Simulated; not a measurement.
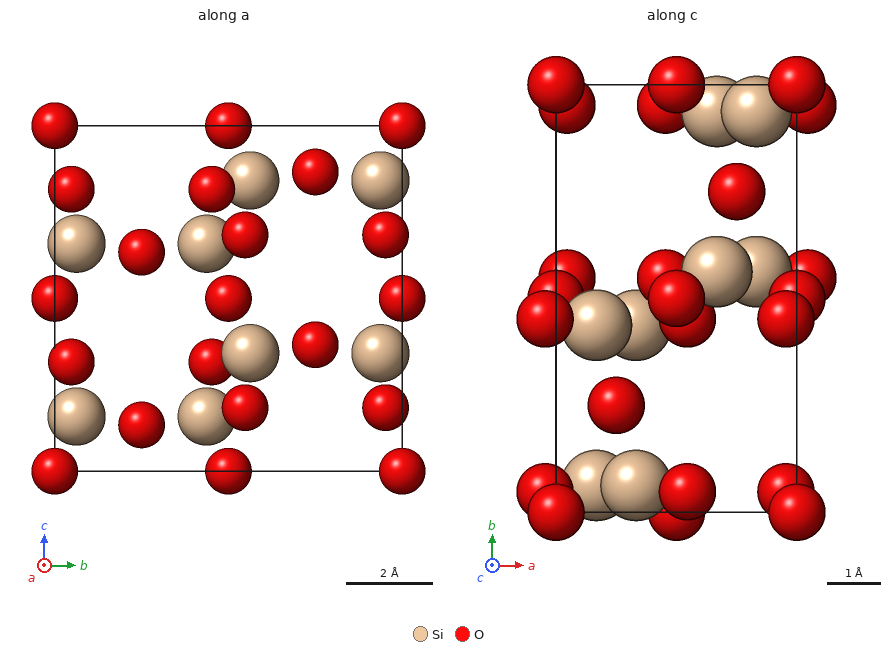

This spheres-only model is shown along the a axis and along the c axis. Atoms at the boundary of the conventional unit cell (the box) are drawn once for each face, edge or corner they touch.

SiO2, space group Pccn (No. 56), a = 4.59 Å, b = 8.14 Å, c = 8.10 Å, α = 90.00°, β = 90.00°, γ = 90.00°.

Computational set-up: DFT LDA, scalar-relativistic, plane waves, PAW, plane-wave cutoff 420 eV, a 6×4×4 k-point grid, Gaussian smearing of 0.02 eV, no spin polarisation.

> Predict the gap.

An insulator at this level, with a gap of 5.65 eV on the k-mesh (the true edges may lie between mesh points, so the gap can be somewhat smaller).

It goes back to a structure listed in the Materials Project. It was relaxed at fixed volume with DFT LDA, scalar-relativistic, plane waves, PAW.

At this level of theory the run's own cell isn't at rest (compressed, at 5 GPa), so its distances can differ from those at equilibrium, the more so the softer the solid.

Cost: the LDA fixed-volume relaxation behind this (24 atoms in its input) took 3.1 min of wall time on 4 threads of virtual AMD Turin (Zen 5), with a peak memory of 1.4 GiB. The host was shared with other jobs. The program was a development build.
